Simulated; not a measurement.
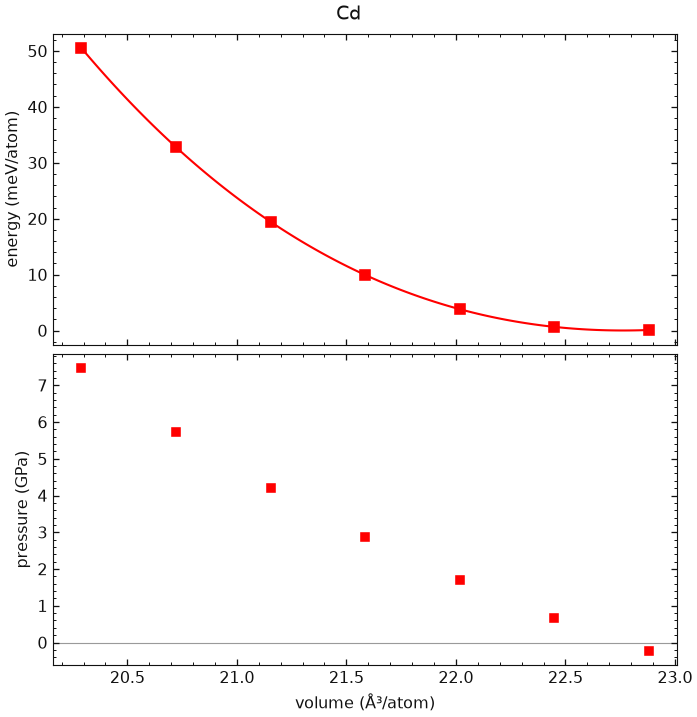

The picture above shows the energy and pressure against volume for Cd, space group P6_3/mmc (No. 194).

Cell as given: a = 2.979 Å, b = 2.979 Å, c = 5.618 Å, α = 90.00°, β = 90.00°, γ = 120.00°; 2 atoms.

Computed with an electronic-structure code: plane-wave DFT, no spin polarisation; energies at scaled volumes of the given cell, shape and fractions fixed, counted from the fit's minimum, third-order Birch-Murnaghan fit. Level: PBE.

k mesh 10×10×5; occupations Fermi–Dirac; smearing width 0.05 eV; potentials NC; wave cutoff 1071 eV; density cutoff 4284 eV.

Give the values behind the plot as a table.

```
volume (Å³/atom)  energy (meV/atom)  pressure (GPa)
           20.29              50.54            7.46
           20.72              32.82            5.73
           21.15              19.47            4.21
           21.59               9.95            2.88
           22.02               3.82            1.70
           22.45               0.65            0.67
           22.88               0.09           -0.23
```

Note: the atomic fractions, and in a volume scan the shape, are frozen while scaling, which makes layered, chain and framework solids too stiff.

Time and hardware: the PBE equation of state behind this (2 atoms in its input) needed 32 s of wall time on 2 threads of Arm Neoverse V1. The host was shared with other jobs. The program was a development build.
